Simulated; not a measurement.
VO$_{2}$

```
V O
1.0
     4.53610    0.00000    0.00000
     0.00000    4.53610    0.00000
     0.00000    0.00000    2.80235
V O
2 4
Direct
  0.00000 0.00000 0.00000
  0.50000 0.50000 0.50000
  0.29893 0.29893 0.00000
  0.20107 0.79893 0.50000
  0.70107 0.70107 0.00000
  0.79893 0.20107 0.50000
```

Space group P4₂/mnm; spin-polarised.

Theory: DFT PBEsol, scalar-relativistic, plane waves, PAW.

In a PAW calculation such maps are meaningful between the atoms, not at the nuclei.

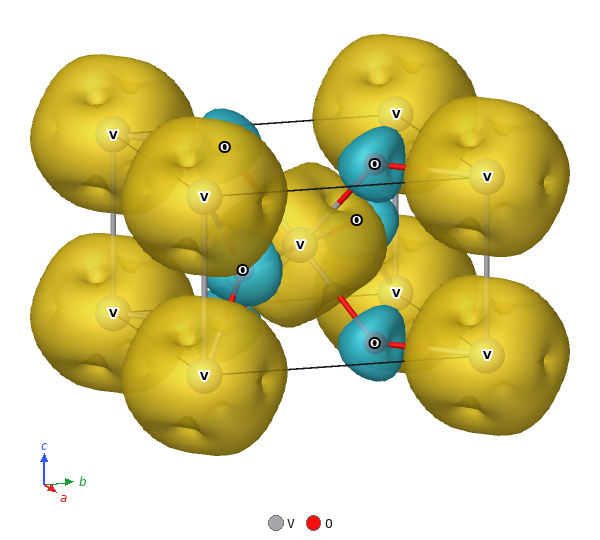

Figure 1. Isosurfaces of the magnetisation density (up minus down) at +0.02 (yellow) and −0.02 e/Å³ (cyan), seen slightly off an axis. Sticks mark near contacts.

> Where is the spin, and how is it ordered?

The largest spin moments sit on V: +0.8 μB (×2) in one cell of 6 atoms: parallel moments (a ferromagnetic arrangement) in this solution. The cell of the calculation (6 atoms) carries 2.0 μB of net spin moment.

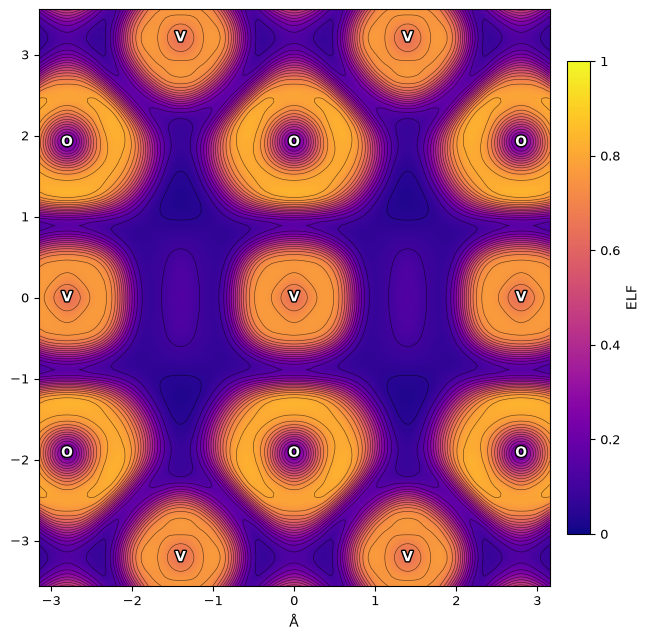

Figure 2. ELF on the (11̄0) plane of the conventional cell.

> What does the map show?

The section cuts through V and O sites. V–O (1.90 Å): the ELF peaks at about 0.80 in the valence shell of O, 0.6 Å from its nucleus, and is about 0.20 at the midpoint: no shared electron pair shows on this line. V–V (2.80 Å): the ELF is about 0.15 at the midpoint: no localised pair shows between them. The features right at V lie inside the PAW spheres, where the map follows smoothed inner orbitals and isn't to be read closely.

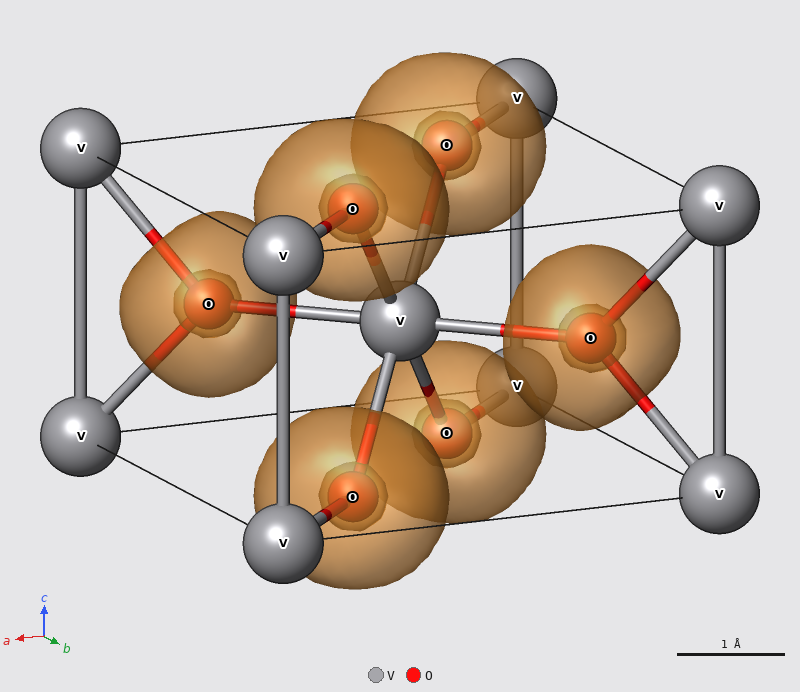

Figure 3. Isosurface of the ELF at 0.65 (orange), seen at an oblique angle. Only the valence region is drawn (cores and ρ < 0.01 e/Å³ removed). Sticks mark near contacts.

> What do the ELF domains correspond to?

At this value the surface marks out four regions wrapped around O (the valence shell of each), counted in one cell of 6 atoms. Any copies at cell faces, edges or corners count once.

> Metal or insulator at this level of theory?

It has no gap at the Fermi level in this calculation; for some compounds with open d or f shells that is a failure of the functional, or of the magnetic order tried, and not a property.

The PBEsol cell relaxation behind this (6 atoms in its input) took 2.6 min of wall time on 8 threads of AMD EPYC (Zen 3), with a peak memory of 0.71 GiB. Command: `dft run input.yaml --threads 8 --pin off --max-ram 20480MiB --backend cpu --events-out ev --progress --plain --runs-dir out`. The host was shared, so the time is rough. The program was a development build.
